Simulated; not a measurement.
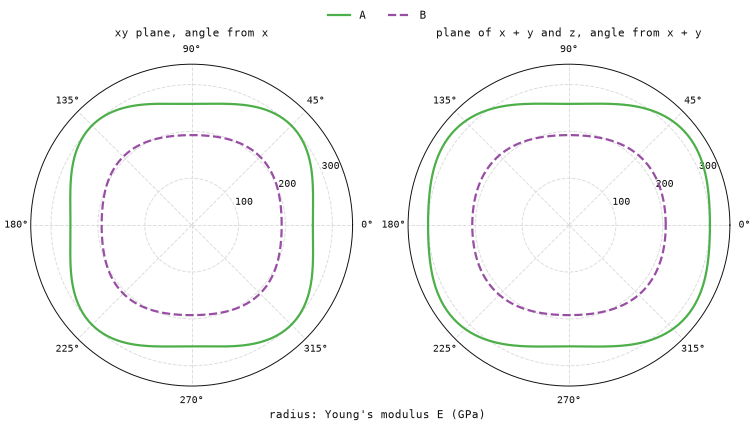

The figure compares two calculations of the directional Young's modulus. The first is for ScAl₃, space group Pm-3m (No. 221).

The given structure:
```
CELL_PARAMETERS angstrom
4.00679 0.00000 0.00000
0.00000 4.00679 0.00000
0.00000 0.00000 4.00679
ATOMIC_POSITIONS crystal
Sc 0.00000 0.00000 0.00000
Al 0.50000 0.00000 0.50000
Al 0.00000 0.50000 0.50000
Al 0.50000 0.50000 0.00000
```

Method: elastic stress-strain coefficients at zero temperature from small strains of the given cell, Voigt order xx yy zz yz xz xy, Cartesian axes of the cell vectors; plane waves with PAW datasets, Γ-centred k mesh. Level: PBEsol, no spin polarisation.

wave cutoff 420 eV; k mesh 10×10×10; occupations Fermi–Dirac; smearing width 0.15 eV; ions relaxed; strain amplitude 0.005.

In the second, the cell is compressed by 11.5 % in volume, to 14.24 Å³/atom. The second calculation uses k mesh 12×12×12.

Q: Which of A and B is the second calculation, and what did the change do?

A: A. The bulk modulus rises from 110.7 to 171.6 GPa (+55 %), the shear modulus rises from 85.3 to 120.5 GPa (+41 %), the least Young's modulus over all directions rises from 192.0 to 258.6 GPa (+35 %) and the largest rises from 211.7 to 317.9 GPa (+50 %). The shift of the bulk modulus amounts to a pressure derivative K′ = −d ln K/d ln V of 3.60.

For both, limits of the calculation: metal sensitive to the k mesh.

Run times: of two timed runs behind this (PBEsol elastic-constant; inputs of 4 atoms), the shorter took 49 s of wall time and the longer 67 s, on one thread of Intel Xeon Platinum 8259CL (Skylake/Cascade Lake). Launch command: `dft run input.yaml --threads 1 --pin off --max-ram 3072MiB --backend cpu --events-out ev --progress --plain --runs-dir out`. The hosts were shared, and the program was a development build.
